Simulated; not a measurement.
Start from this file.

```
Hf S
1.0
     3.38143    0.00000    0.00000
    -1.69071    2.92840    0.00000
     0.00000    0.00000   11.74095
Hf S
4 2
Cartesian
  1.6907 0.9761 10.5637
  0.0000 1.9523 4.6932
  1.6907 0.9761 7.0477
  0.0000 1.9523 1.1773
  0.0000 0.0000 8.8057
  0.0000 0.0000 2.9352
```

Question: What would you see if this were drawn?

Answer: The formula is Hf2S. The structure has P6_3/mmc (No. 194) symmetry and a primitive hexagonal lattice. With Z = 2, the cell contains 4 Hf, 2 S. The neighbours of Hf are three Hf and three S (3.06 Å to Hf, 2.63 Å to S). Around each S lie six Hf in a trigonal prismatic arrangement at 2.63 Å. Some metal-metal contacts may not be counted. The bonds build a three-dimensional framework.

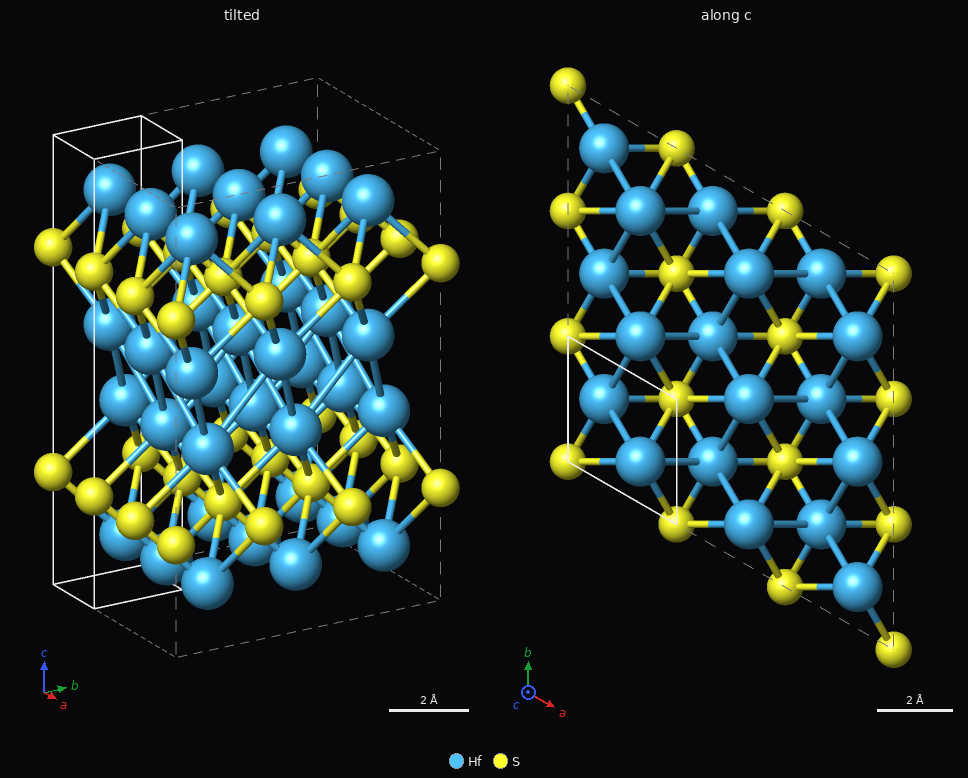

This ball-and-stick model is shown slightly off an axis and along the c axis. 3×3×1 cells are drawn; the solid outline is the conventional unit cell.

The cell started as a structure listed in the Materials Project. It was relaxed with the program, DFT r2SCAN, scalar-relativistic, plane waves, PAW.

A run of the r2SCAN cell relaxation behind this (6 atoms in its input) took 6.6 min of wall time on one thread of Intel Xeon at 2.7 GHz, with a peak memory of 0.91 GiB. The host was shared, so the time is rough. The program was a development build.
